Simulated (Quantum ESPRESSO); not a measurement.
## KTaO$_{3}$: 7 runs along one coordinate

System: KTaO$_{3}$ (Pm-3m, 5 atoms in the cell).
Method: Kohn-Sham DFT of a periodic cell, LDA, GBRV 1.5 LDA, no spin polarisation (Quantum ESPRESSO 7.5).

The 7 runs differ only in the geometry, by an even scaling of the cell at fixed fractional positions. The structure derives from an entry of the Crystallography Open Database.

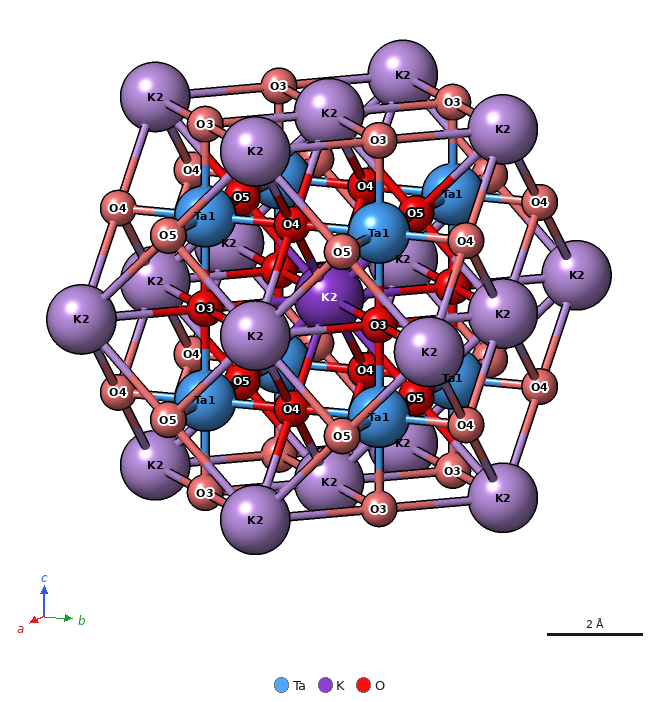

Figure 1. The structure of run 4 (ball-and-stick view of the cell of the calculation, seen slightly off an axis; neighbours outside the cell are drawn fainter; atoms are numbered from 1 in the order of the input). An atom can appear more than once, as a periodic image.

## Input of run 4
```
&CONTROL
  calculation = 'scf'
  prefix = 'pwscf'
  outdir = './tmp'
  pseudo_dir = './pseudo'
  tstress = .true.
  disk_io = 'nowf'
/
&SYSTEM
  ibrav = 0
  nat = 5
  ntyp = 3
  ecutwfc = 56
  ecutrho = 448
  nbnd = 28
  occupations = 'smearing'
  smearing = 'fd'
  degauss = 0.00367493
/
&ELECTRONS
  conv_thr = 1d-09
  electron_maxstep = 120
  mixing_beta = 0.5
/
ATOMIC_SPECIES
Ta   180.9479 ta_lda_v1.uspp.F.UPF
K     39.0983 k_lda_v1.4.uspp.F.UPF
O     15.9990 o_lda_v1.2.uspp.F.UPF
CELL_PARAMETERS angstrom
   3.9883000000    0.0000000000    0.0000000000
   0.0000000000    3.9883000000    0.0000000000
   0.0000000000    0.0000000000    3.9883000000
ATOMIC_POSITIONS crystal
Ta     0.0000000000    0.0000000000    0.0000000000
K      0.5000000000    0.5000000000    0.5000000000
O      0.0000000000    0.0000000000    0.5000000000
O      0.0000000000    0.5000000000    0.0000000000
O      0.5000000000    0.0000000000    0.0000000000
K_POINTS automatic
7 7 7 0 0 0
```

Command:
```bash
OMP_NUM_THREADS=1 mpirun -n 2 pw.x -nk 2 -in pw.in > pw.out
```

Run 2 differs from it as follows:
```diff
-   3.9883000000    0.0000000000    0.0000000000
-   0.0000000000    3.9883000000    0.0000000000
-   0.0000000000    0.0000000000    3.9883000000
+   3.9343974464    0.0000000000    0.0000000000
+   0.0000000000    3.9343974464    0.0000000000
+   0.0000000000    0.0000000000    3.9343974464
```

## Results, with one run withheld

| run | volume per atom (Å³) | free energy per atom, from the lowest run given (meV) | pressure (GPa) | gap on the mesh (eV) |
| --- | --- | --- | --- | --- |
| 1 | 11.927 | 12.68 | 8.89 | 2.26 |
| 2 | 12.180 | ? | ? | ? |
| 3 | 12.434 | 0.00 | −0.96 | 2.17 |
| 4 | 12.688 | 4.52 | −5.12 | 2.13 |
| 5 | 12.942 | 15.30 | −8.83 | 2.09 |
| 6 | 13.196 | 31.62 | −12.14 | 2.05 |
| 7 | 13.449 | 52.93 | −15.09 | 2.00 |

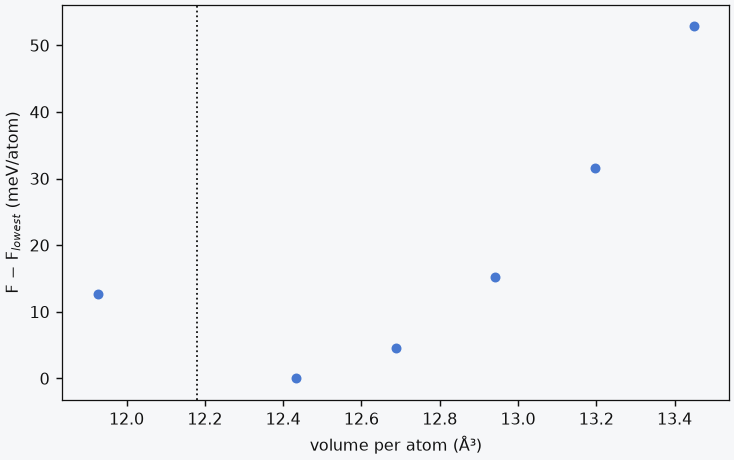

Figure 2. Free energy per atom of the runs given; the dotted line marks run 2.

Estimate the energy of run 2 from the others.

A cubic polynomial in V^(−2/3) (the Birch–Murnaghan form), fitted to the 6 runs given, misses them by at most 0.02 meV per atom. With x = V^(−2/3) − 0.18317 Å⁻², it reads F = 6.8203 − 3866.7 x + 5.39e+05 x² + 5.7758e+05 x³ (meV per atom). At run 2 it gives 2.47 meV per atom, and the run itself gives 2.46. The slope of the fit gives a pressure −dF/dV of 3.92 GPa there, and the run prints 3.68 GPa. The two needn't agree exactly: the fit is approximate, and the printed stress carries an error of its own. The fit has its minimum at 12.392 Å³ per atom, where V d²F/dV² gives 218 GPa: the bulk modulus at this level, since symmetry fixes the shape and the positions. The gap on the mesh goes, without turning, from 2.26 eV in run 1 to 2.00 eV in run 7; run 2 has 2.22 eV. These are gaps of this functional on this mesh, which can miss the band edges; they aren't the measured gap.

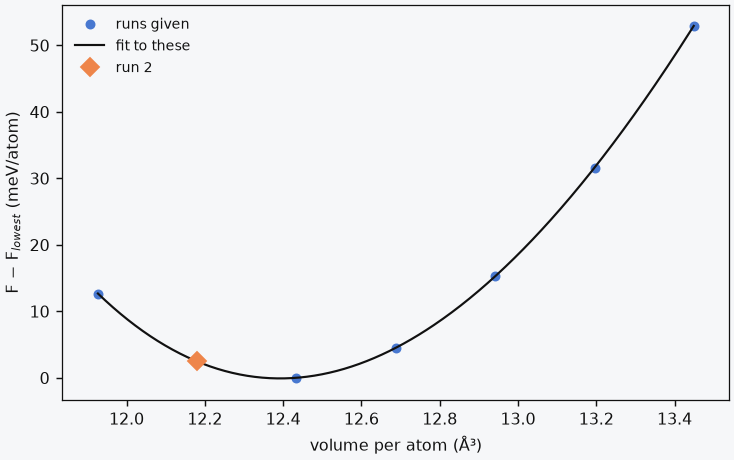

Figure 3. The fit and the withheld run.

## Some lines of the output (run 2)
```
[...]
     total energy              =    -296.32885917 Ry
     total energy              =    -296.33445494 Ry
     total energy              =    -296.33456736 Ry
     total energy              =    -296.33470700 Ry
     total energy              =    -296.33471439 Ry
     total energy              =    -296.33471834 Ry
     total energy              =    -296.33471839 Ry
     total energy              =    -296.33471852 Ry
     total energy              =    -296.33471853 Ry
     the Fermi energy is    10.0188 ev
!    total energy              =    -296.33471853 Ry
     The total energy is F=E-TS. E is the sum of the following terms:
     Computing stress (Cartesian axis) and pressure
          total   stress  (Ry/bohr**3)                   (kbar)     P=       36.84
```

Notes on the run: negative rho. Spin–orbit coupling is left out, which matters for Ta.

Cost: 7 timed runs behind this (LDA single point; inputs of 5 atoms) took 38 to 41 s of wall time each (median 40 s), on 2 MPI ranks of Intel Xeon Platinum 8259CL (Skylake/Cascade Lake). The hosts were shared with other jobs.
